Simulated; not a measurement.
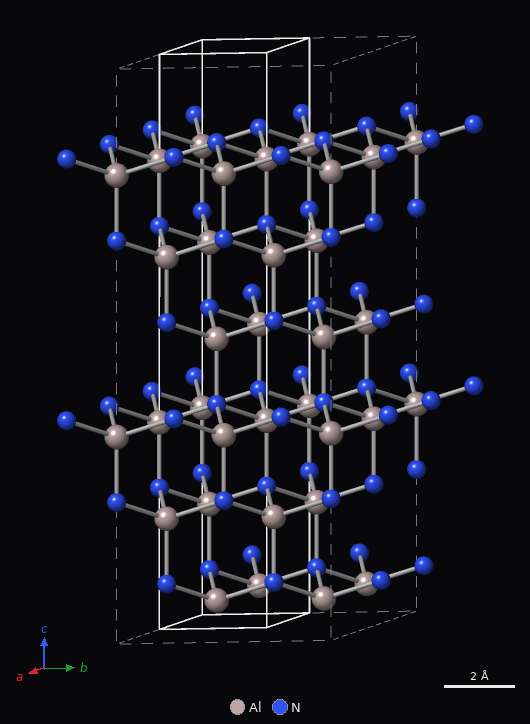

Ball-and-stick drawing of the structure, looking slightly off an axis. The solid box is one conventional unit cell, and 2×2×1 cells are shown. Some neighbours outside the box are added.

The formula is AlN. The atoms follow space group P3m1 (No. 156); the Bravais lattice is primitive hexagonal. One cell contains 6 Al, 6 N, 12 atoms in all. With all contacts inside bonding distance counted, the coordination numbers are Al 3 to 4 (mean 3.8) and N 3 to 4 (mean 3.8). The contacts within bonding distance build AlN layers parallel to (001).

Its origin is a structure listed in the Materials Project. The crystal was then opened or pressed together across a cut. It was the input of a calculation with the program.

At this level of theory the run's own cell isn't at rest (force components up to 1.4 eV/Å), so its distances can differ from those at equilibrium, the more so the softer the solid.

The PBE single point behind this (12 atoms in its input) took 3.5 s (wall time) on 2 threads of Intel Xeon Platinum 8488C (Sapphire Rapids), with a peak memory of 0.43 GiB. The host was shared with other jobs. The program was a development build.
